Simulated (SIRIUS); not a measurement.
System: AlAs, space group P6_3mc (No. 186).

Structure:
```xyz
4
Lattice="4.0024 0.0000 0.0000 -2.0012 3.4662 0.0000 0.0000 0.0000 6.5778" Properties=species:S:1:pos:R:3 pbc="T T T"
As    2.0012    1.1554    5.7577
As    0.0000    2.3108    2.4688
Al    2.0012    1.1554    3.2934
Al    0.0000    2.3108    0.0045
```

Calculation (SIRIUS 7.12.0): all-electron LAPW DFT, no spin polarisation; energies at scaled volumes of the given cell, shape and fractions fixed, counted from the fit's minimum, third-order Birch-Murnaghan fit. Level: LDA.

| setting | value |
| --- | --- |
| k mesh | 8×8×4 |
| occupations | Fermi–Dirac |
| smearing width | 0.05 eV |
| potentials | all electron FP LAPW |
| program settings | basis apw+lo standard, gk cutoff 3.68 1/bohr, pw cutoff 20 1/bohr |

What does the calculation give for the energy against volume? The volume takes the values 21.44, 21.90, 22.36, 22.81, 23.27, 23.73, 24.18 Å³/atom.

A third-order Birch–Murnaghan fit gives V0 = 22.28 Å³/atom, B0 = 75.1 GPa and B′ = 4.2. The energy is 7.89 meV/atom at volume 21.44 Å³/atom and 32.91 meV/atom at 24.18 Å³/atom; the lowest computed point is at volume 22.36 Å³/atom (0.02 meV/atom).

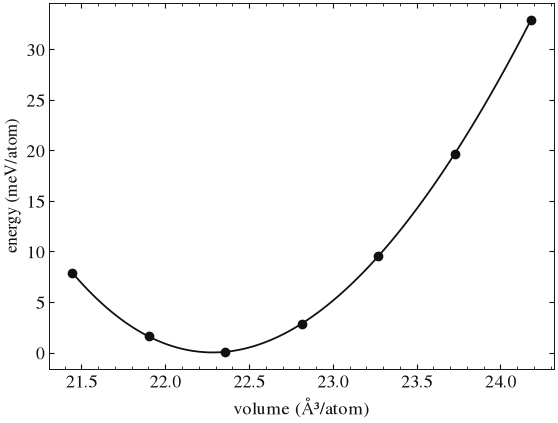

Note: shape and atomic fractions are frozen while scaling, which makes layered, chain and framework solids too stiff.

The LDA equation of state behind this (4 atoms in its input) took 17 min on one thread of AMD EPYC 7R43 (Zen 3). The host was shared, so the time is rough.
